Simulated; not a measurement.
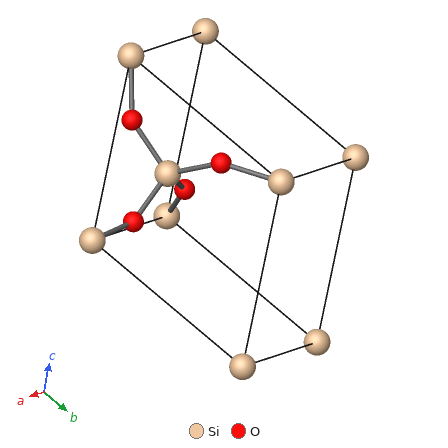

System: SiO₂, space group I-42d (No. 122). The picture shows the cell.

Starting cell:
```yaml
crystal:
  lattice:
    - [-2.51337, 2.51337, 3.68939]
    - [2.51337, -2.51337, 3.68939]
    - [2.51337, 2.51337, -3.68939]
  atoms:
    - { symbol: Si, position: [0.00000, 0.00000, 0.00000] }
    - { symbol: Si, position: [0.75000, 0.25000, 0.50000] }
    - { symbol: O, position: [0.96701, 0.62500, 0.84201] }
    - { symbol: O, position: [0.37500, 0.21701, 0.34201] }
    - { symbol: O, position: [0.78299, 0.12500, 0.15799] }
    - { symbol: O, position: [0.87500, 0.03299, 0.65799] }
```

Computed with an electronic-structure code: one atom of a crystal moved over a plane, all else fixed, by plane-wave density functional theory with PAW datasets, free energies less that of the undisturbed cell. Level: PBE, no spin polarisation.

wave cutoff 420 eV; k mesh 6×6×6; occupations Gaussian; smearing width 0.05 eV; k shift (0, 0, 0) (mesh steps); start relaxed; moved atom 1; direction 1 (0.7071, 0.7071, 0) (Cartesian unit vector); direction 2 (0, 0, 1) (Cartesian unit vector).

What does the calculation give for the map of the energy change over displacement d2 and displacement d1? The grid: displacement d2 −0.2, −0.1, 0, 0.1, 0.2 Å; displacement d1 −0.2, −0.1, 0, 0.1, 0.2 Å.

At the origin the energy is lower than all eight neighbouring grid points, so a minimum lies at or close to the given structure. The energy change is least, 0.00 eV/cell, at displacement d2 of 0 Å and displacement d1 of 0 Å, and largest, 2.33 eV/cell, at displacement d2 of 0.2 Å and displacement d1 of −0.2 Å (and at equivalent points).

Energy change (eV/cell); rows displacement d1 (Å), columns displacement d2 (Å):
```tsv
	-0.2	-0.1	0	0.1	0.2
-0.2	1.39	0.89	0.86	1.34	2.33
-0.1	0.97	0.38	0.21	0.49	1.19
0	0.82	0.21	0.00	0.21	0.82
0.1	0.97	0.38	0.21	0.49	1.19
0.2	1.39	0.89	0.86	1.34	2.33
```

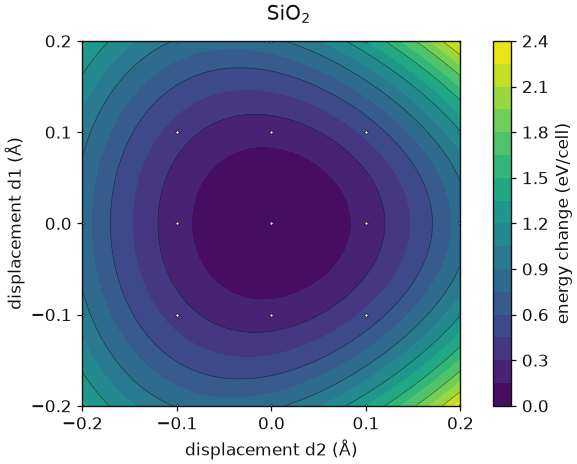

Run times: 13 of the runs behind this (PBE single point; inputs of 6 atoms) needed 4.7 to 16 s of wall time each (median 10 s), on 1 to 2 threads of Arm Neoverse V2. Launch command of the longest: `dft run input.yaml --threads 2 --pin off --max-ram 5120MiB --backend cpu --events-out ev --progress --plain --runs-dir out`. The hosts were shared, so the times are rough. The program was a development build.
